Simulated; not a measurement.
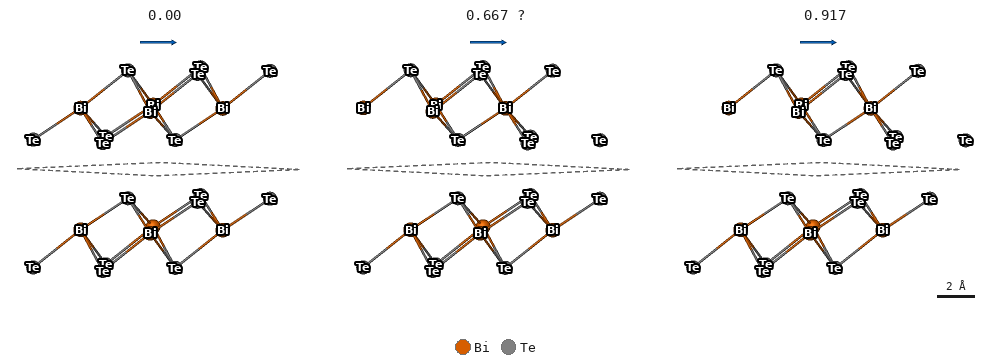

A crystal of Bi2Te3 (R-3m): the crystal above a cut along the (0 0 1) plane of the conventional cell (between a plane of Te below and one of Te above, 3.18 Å apart) is slid rigidly by fractions of an in-plane lattice vector 7.70 Å long (a generalised stacking fault). One cut stands in each cell, which starts 32.2 Å high; nothing is relaxed, and the dashed outline marks the cut, the arrow on top the direction of slip. The picture is a ball-and-stick view of the layers on both sides of the cut, seen from the side, nearly along the cut plane.

Computed with DFT PBE, scalar-relativistic, plane waves, PAW. Set-up: plane-wave cutoff 420 eV; k-point mesh 9 × 9 × 1; occupations gaussian; smearing width 0.05 eV; no spin polarisation. Energies (free energies at the smearing named) are counted from the relaxed crystal.

```json
{"slip (fraction of the lattice vector)": "0.0000", "γ (mJ/m²)": "0.0"}
{"slip (fraction of the lattice vector)": "0.0833", "γ (mJ/m²)": "11.8"}
{"slip (fraction of the lattice vector)": "0.1667", "γ (mJ/m²)": "27.5"}
{"slip (fraction of the lattice vector)": "0.2500", "γ (mJ/m²)": "28.4"}
{"slip (fraction of the lattice vector)": "0.3333", "γ (mJ/m²)": "22.4"}
{"slip (fraction of the lattice vector)": "0.4167", "γ (mJ/m²)": "41.7"}
{"slip (fraction of the lattice vector)": "0.5000", "γ (mJ/m²)": "115.3"}
{"slip (fraction of the lattice vector)": "0.5833", "γ (mJ/m²)": "223.4"}
{"slip (fraction of the lattice vector)": "0.6667", "γ (mJ/m²)": "?"}
{"slip (fraction of the lattice vector)": "0.7500", "γ (mJ/m²)": "221.4"}
{"slip (fraction of the lattice vector)": "0.8333", "γ (mJ/m²)": "105.5"}
{"slip (fraction of the lattice vector)": "0.9167", "γ (mJ/m²)": "24.1"}
```

One row is withheld. What is its energy?

A straight line between the two neighbours gives 222.4 mJ/m². A cubic through the four nearest rows (0.5000, 0.5833, 0.7500, 0.8333) gives, with Lagrange weights, (−0.1667)(115.3) + (0.6664)(223.4) + (0.6672)(221.4) + (−0.1669)(105.5) = 259.8 mJ/m². The calculation gives 279.4 mJ/m², so the cubic is 19.6 mJ/m² too low and the straight line 57.0 mJ/m² too low, as the curve bends downwards here. The cubic misses by much of the step between rows, so the curve changes faster here than four points can follow.

The whole profile:

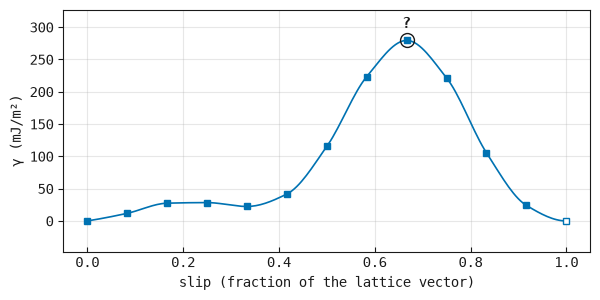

Limits of the set-up: without a dispersion correction the spacing of layers or molecules that only dispersion holds together is unreliable.

Timing: 12 of the runs behind this (PBE single point; inputs of 15 atoms) took 17 to 27 s of wall time each (median 24 s), on 2 threads of AMD EPYC 9R45 (Zen 5). Launch command: `dft run input.yaml --threads 2 --pin off --max-ram 5120MiB --backend cpu --events-out ev --progress --plain --runs-dir out`. The hosts were shared, so the times are rough. The program was a development build.
